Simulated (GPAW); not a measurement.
System: cubic perovskite-type HfPbO3, space group Pm-3m (No. 221), 5 atoms in the cell. Cell and atoms are relaxed at each pressure; at 0 GPa, cubic a = 4.122 Å. Level of theory: PBEsol, PAW data sets generated in the run's folder for this functional, no spin polarisation, no spin-orbit coupling, 6×6×6 k mesh, 800 eV cutoff, Fermi-Dirac smearing of 0.05 eV; code GPAW 26.7.0.

At 0 GPa the lowest conduction levels at the points plotted lie 2.35 eV (X), 4.14 eV (Γ), 4.34 eV (M) and 5.79 eV (R) above the valence top at X.

How does each level move from 0 GPa to 10 GPa?

Answer. X stays within 0.01 eV, Γ stays within 0.02 eV, M rises by 0.05 eV and R rises by 0.17 eV. Straight lines through the points have slopes of +1 at X, −2 at Γ, +4 at M and +17 at R (meV per GPa). The lowest is the one at X, over the whole range, so among these points the gap stays direct.

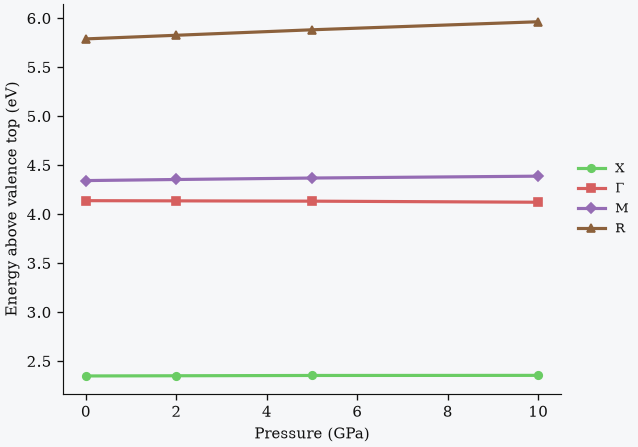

Lowest conduction level at each named k point, counted from the valence-band top at X.

| pressure | X (eV) | Γ (eV) | M (eV) | R (eV) | volume (Å³/atom) |
| --- | --- | --- | --- | --- | --- |
| 0 GPa | 2.35 | 4.14 | 4.34 | 5.79 | 14.01 |
| 2 GPa | 2.35 | 4.14 | 4.35 | 5.83 | 13.86 |
| 5 GPa | 2.35 | 4.13 | 4.37 | 5.88 | 13.65 |
| 10 GPa | 2.36 | 4.12 | 4.39 | 5.96 | 13.34 |

Later steps reuse the first step's grids. Spin-orbit coupling is left out, which matters for Pb and Hf. HfPbO3 is cubic only at high temperature; at room temperature it is distorted.

Cost: 4 timed runs behind this (PBEsol cell relaxation; inputs of 5 atoms) took 2.3 to 3.1 min of wall time each, on one thread of Arm Neoverse V2. The hosts were shared, so the times are rough.
